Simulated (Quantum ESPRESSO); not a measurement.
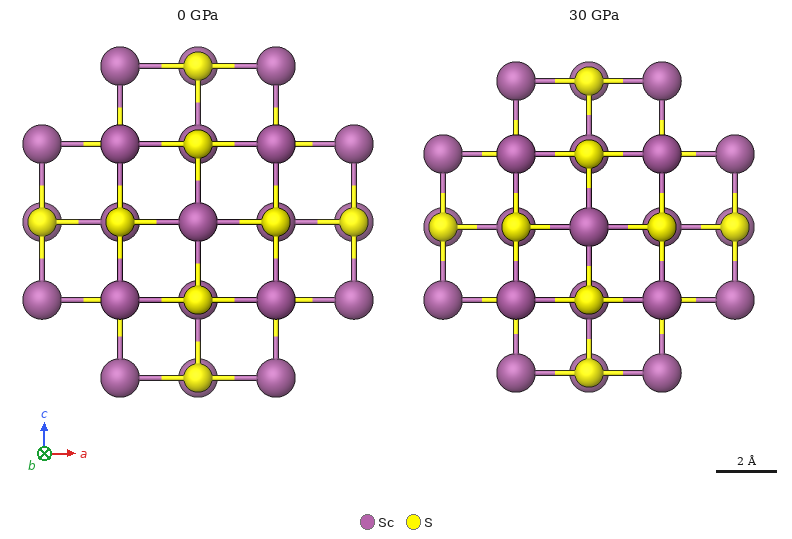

Crystalline ScS (set up in Fm-3m), relaxed (cell and atoms) at several target pressures. The picture shows the first and the last member. Style: ball-and-stick. Shown: the conventional cell (4 times the calculation's cell), along the b axis. Lengths and directions refer to the drawn axes.

Computed with Quantum ESPRESSO 7.5: PBE, SSSP 1.3 efficiency PBE. Set-up: plane-wave cutoff 938.8 eV; k-point mesh 9 × 9 × 9; occupations fermi-dirac; smearing width 0.05 eV; no spin polarisation.

| pressure (GPa) | volume (Å³/atom) | a (Å) |
| --- | --- | --- |
| 0 | 17.767 | 5.219 |
| 2 | 17.428 | 5.185 |
| 5 | 16.975 | 5.140 |
| 10 | 16.336 | 5.075 |
| 20 | ? | ? |
| 30 | 14.570 | 4.885 |

Q: Estimate the missing row from the others, and compare with the calculation.

A: Murnaghan's form V = V₀(1 + B′P/B₀)^(−1/B′), with V₀ = 17.767 Å³ from the row at zero pressure, fits the other rows with B₀ = 101 GPa and B′ = 3.87 (largest miss 0.009 Å³). At 20 GPa it gives 17.767 × (1 + 3.87 × 20/101)^(−1/3.87) = 15.338 Å³ per atom. The calculation gives 15.336 Å³/atom (a = 4.969 Å). The estimate is 0.002 Å³/atom too high. From the first member to the last: S–Sc 2.609 → 2.442 Å.

The whole series:

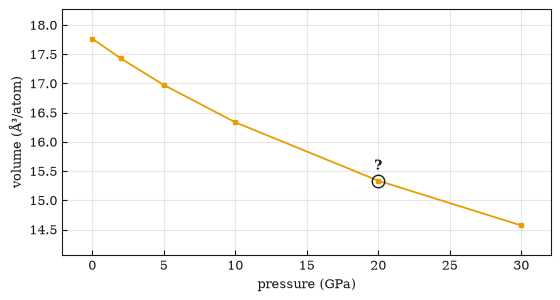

Whether another phase lies lower wasn't checked.

Time and hardware: 6 timed runs behind this (PBE cell relaxation; inputs of 2 atoms) took 1.8 to 2.2 min of wall time each (median 2 min), on one thread of Arm Neoverse V1. Launch command: `OMP_NUM_THREADS=1 pw.x -in pw.in > pw.out`. The hosts were shared, so the times are rough.
